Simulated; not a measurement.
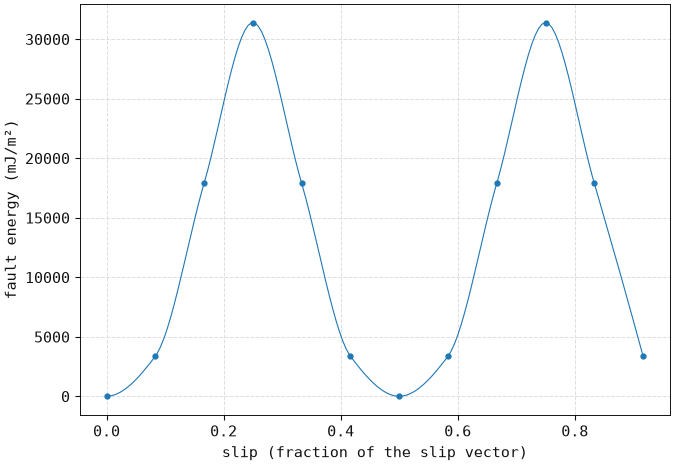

The picture above shows the fault energy against slip for AlGa₃N₄, space group P-43m (No. 215).

The given structure:
```
CELL_PARAMETERS angstrom
0.00000 -4.46534 0.00000
0.00000 0.00000 -4.46534
8.93069 0.00000 0.00000
ATOMIC_POSITIONS crystal
Al 0.00000 0.00000 0.81385
Al 0.00000 0.00000 0.31385
Ga 0.50000 0.00000 0.06385
Ga 0.50000 0.00000 0.56385
Ga 0.00000 0.50000 0.06385
Ga 0.00000 0.50000 0.56385
Ga 0.50000 0.50000 0.81385
Ga 0.50000 0.50000 0.31385
N 0.24465 0.75535 0.19153
N 0.24465 0.75535 0.69153
N 0.75535 0.24465 0.19153
N 0.75535 0.24465 0.69153
N 0.24465 0.24465 0.93617
N 0.24465 0.24465 0.43617
N 0.75535 0.75535 0.93617
N 0.75535 0.75535 0.43617
```

Method: rigid slide of a crystal across a plane by tilting cell vector c, one fault a cell, unrelaxed, by plane-wave density functional theory with PAW datasets, free energies less that of the undisturbed cell; scalar-relativistic. Level: r2SCAN, no spin polarisation.

- wave cutoff: 500 eV
- k mesh: 5×5×3
- occupations: Gaussian
- smearing width: 0.05 eV
- k shift: (0, 0, 0) (mesh steps)
- start: relaxed
- height of the cut: 0 (fraction of cell vector c)
- slip vector: (1, -1) (multiples of cell vectors a and b)

The points at slip 0.5833, 0.6667, 0.75, 0.8333 and 0.9167 follow from computed ones by symmetry.

From this curve and the settings, what does the calculation give for the shear traction and gap on the k mesh at the same points?

The shear traction goes from 0 GPa at slip 0.0000 to −149 GPa at 0.9167, not monotonically, with a low of −380 GPa at 0.3333 and a high of 380 GPa at 0.6667. The gap on the k mesh stays open and runs from 2.817 eV at slip 0.0000 to 2.691 eV at 0.9167, with its least value, 2.412 eV, at 0.2500.

| slip (fraction of the slip vector) | shear traction (GPa) | gap on the k mesh (eV) |
| --- | --- | --- |
| 0.0000 | 0 | 2.817 |
| 0.0833 | 149 | 2.691 |
| 0.1667 | 380 | 2.522 |
| 0.2500 | 0 | 2.412 |
| 0.3333 | −380 | 2.511 |
| 0.4167 | −149 | 2.679 |
| 0.5000 | 0 | 2.806 |
| 0.5833 | 149 | 2.679 |
| 0.6667 | 380 | 2.511 |
| 0.7500 | 0 | 2.412 |
| 0.8333 | −380 | 2.522 |
| 0.9167 | −149 | 2.691 |

Limits of the calculation: atoms far too close at some points of the scan; odd k mesh can miss points on the zone edge.

Run times: 7 of the runs behind this (r2SCAN single point; inputs of 16 atoms) needed 16 to 41 s of wall time each (median 34 s), on 2 threads of Intel Xeon Platinum 8259CL (Skylake/Cascade Lake). Launch command: `dft run input.yaml --threads 2 --pin off --max-ram 5120MiB --backend cpu --events-out ev --progress --plain --runs-dir out`. The hosts were shared, and the program was a development build.
